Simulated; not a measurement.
A periodic structure is given below.

```cif
data_structure
_symmetry_space_group_name_H-M 'P 1'
_symmetry_Int_Tables_number 1
_cell_length_a 6.1805
_cell_length_b 6.1805
_cell_length_c 6.1805
_cell_angle_alpha 90.000
_cell_angle_beta 90.000
_cell_angle_gamma 90.000
_cell_volume 236.09
loop_
_atom_site_label
_atom_site_type_symbol
_atom_site_fract_x
_atom_site_fract_y
_atom_site_fract_z
_atom_site_occupancy
Sn1 Sn 0.00000 0.00000 0.00000 1
Se1 Se 0.50000 0.00000 0.00000 1
Sn2 Sn 0.00000 0.50000 0.50000 1
Se2 Se 0.50000 0.50000 0.50000 1
Sn3 Sn 0.50000 0.00000 0.50000 1
Se3 Se 0.00000 0.00000 0.50000 1
Sn4 Sn 0.50000 0.50000 0.00000 1
Se4 Se 0.00000 0.50000 0.00000 1
```

Question: What would you see if this were drawn?

Answer: The stoichiometry is SnSe. Space group Fm-3m (No. 225), lattice face-centred cubic. This arrangement goes by the name rock salt (NaCl type). The cell comprises 4 formula units: 4 Sn, 4 Se. Each Sn is bonded to six Se in an octahedral arrangement at 3.09 Å. The coordination shell of Se holds six Sn in an octahedral arrangement at 3.09 Å. The bonds build a three-dimensional framework.

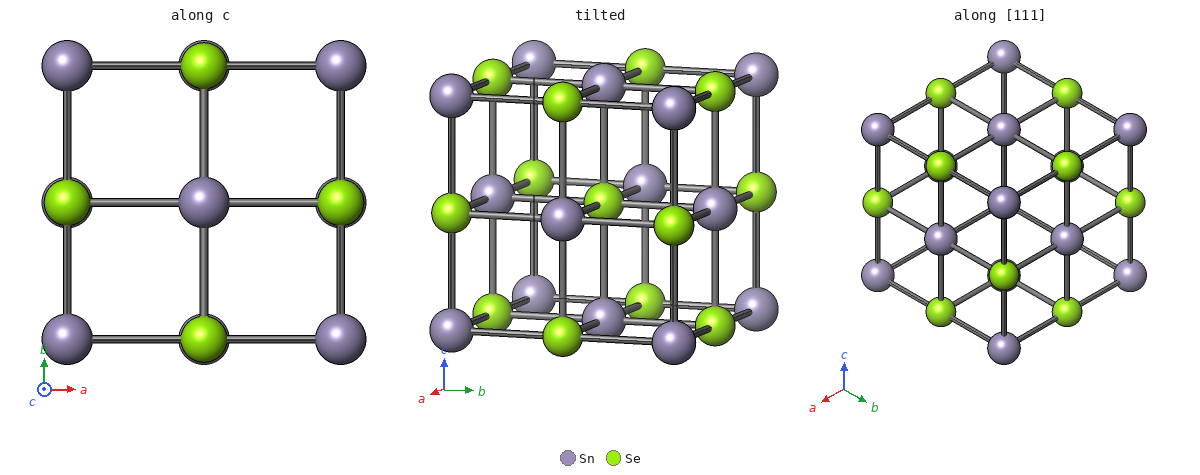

Structure drawing (ball-and-stick), viewed along the c axis, slightly off an axis and along [111]. The frame is the conventional unit cell; atoms at its boundary are shown with their periodic copies. Colours: tin purple, selenium green.

It derives from a structure based on an entry of the Crystallography Open Database. The cell was then strained or its atoms displaced on purpose. It went into a calculation with the program.

Timing: the PBE single point behind this (2 atoms in its input) took 1.9 s of wall time on one thread of Intel Xeon 6975P-C (Granite Rapids), with a peak memory of 0.42 GiB. The command was `dft run input.yaml --threads 1 --pin off --max-ram 2560MiB --backend cpu --events-out ev --progress --plain --runs-dir out`. The host was shared, so the time is rough. The program was a development build.
